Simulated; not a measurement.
```
CELL_PARAMETERS angstrom
3.01600 0.00000 0.00000
0.00000 3.01600 0.00000
0.00000 0.00000 4.21450
ATOMIC_POSITIONS crystal
Co 0.00000 0.00000 0.00000
Co 0.50000 0.50000 0.50000
O 0.00000 0.00000 0.50000
O 0.50000 0.50000 0.00000
```

Space group I4/mmm; spin-polarised.

All numbers below come from DFT PBE, scalar-relativistic, plane waves, PAW.

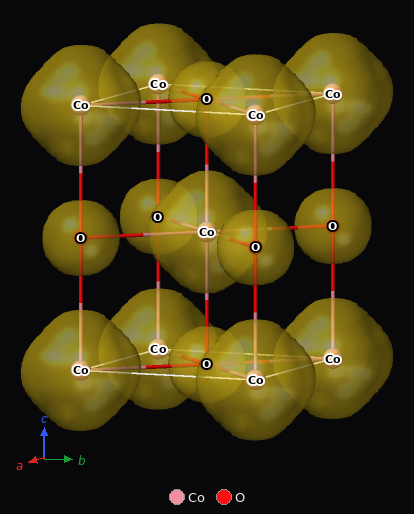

CoO. Isosurface of the magnetisation density (up minus down) at +0.1 e/Å³ (yellow), seen slightly off an axis. Sticks mark near contacts.

### Which atoms carry the moments, and with what signs?

The largest spin moments sit on Co: +2.5 μB (×2) in one cell of 4 atoms, with smaller moments on other sites: O (up to +0.32 μB): parallel main moments (a ferromagnetic arrangement) in this solution. The cell of the calculation (2 atoms) carries 2.9 μB of net spin moment.

Time and hardware: a run of the PBE cell relaxation behind this (2 atoms in its input) needed 87 s of wall time on one thread of Intel Xeon Platinum 8259CL (Skylake/Cascade Lake). The host was shared, and the program was a development build.
